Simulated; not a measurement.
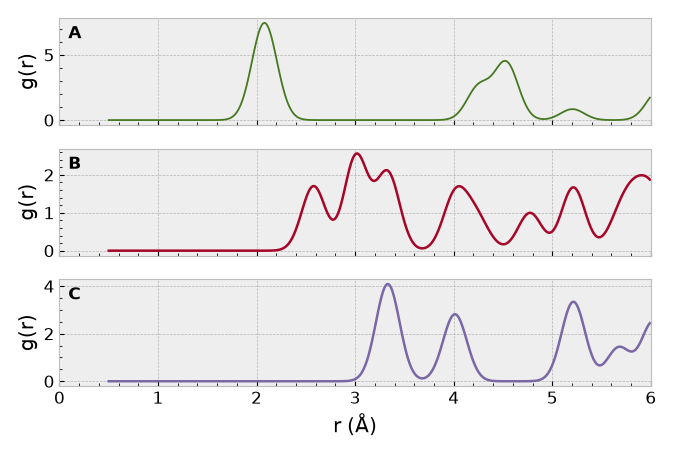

Calculated partial radial distribution functions of HfO₂, each distance broadened by a Gaussian of σ = 0.12 Å. Basis of the simulation: coordinates from a relaxation with DFT PBE, scalar-relativistic, plane waves, PAW; the starting structure was generated, so it need not be a known form of this composition.

```cif
data_structure
_symmetry_space_group_name_H-M 'I4_1/amd:1'
_symmetry_Int_Tables_number 141
_cell_length_a 4.0185
_cell_length_b 4.0185
_cell_length_c 10.6479
_cell_angle_alpha 90.000
_cell_angle_beta 90.000
_cell_angle_gamma 90.000
_cell_volume 171.95
loop_
_atom_site_label
_atom_site_type_symbol
_atom_site_symmetry_multiplicity
_atom_site_Wyckoff_symbol
_atom_site_fract_x
_atom_site_fract_y
_atom_site_fract_z
_atom_site_occupancy
Hf1 Hf 4 a 0.00000 0.00000 0.00000 1
O1 O 8 e 0.50000 0.50000 0.29832 1
```

> Which pair of elements belongs to which panel?

panel A is Hf–O (first distance 2.07 Å); panel B is O–O (first distance 2.59 Å); panel C is Hf–Hf (first distance 3.34 Å).

> Tabulate the first and second shells, merging distances less than 0.12 Å apart and averaging over sites.

| pair | first shell (Å) | neighbours in it | second shell (Å) | neighbours in the second |
| --- | --- | --- | --- | --- |
| Hf–O | 2.07–2.15 | 6 O per Hf | 4.26 | 8 |
| O–O | 2.59 | 2 O per O | 3.02 | 4 |
| Hf–Hf | 3.34 | 4 Hf per Hf | 4.02 | 4 |

The PBE cell relaxation behind this (6 atoms in its input) took 2 min (wall time) on one thread of Intel Xeon Platinum 8259CL (Skylake/Cascade Lake), with a peak memory of 0.59 GiB. The command was `dft run input.yaml --threads 1 --pin off --max-ram 2560MiB --backend cpu --events-out ev --progress --plain --runs-dir out`. The host was shared with other jobs. The program was a development build.
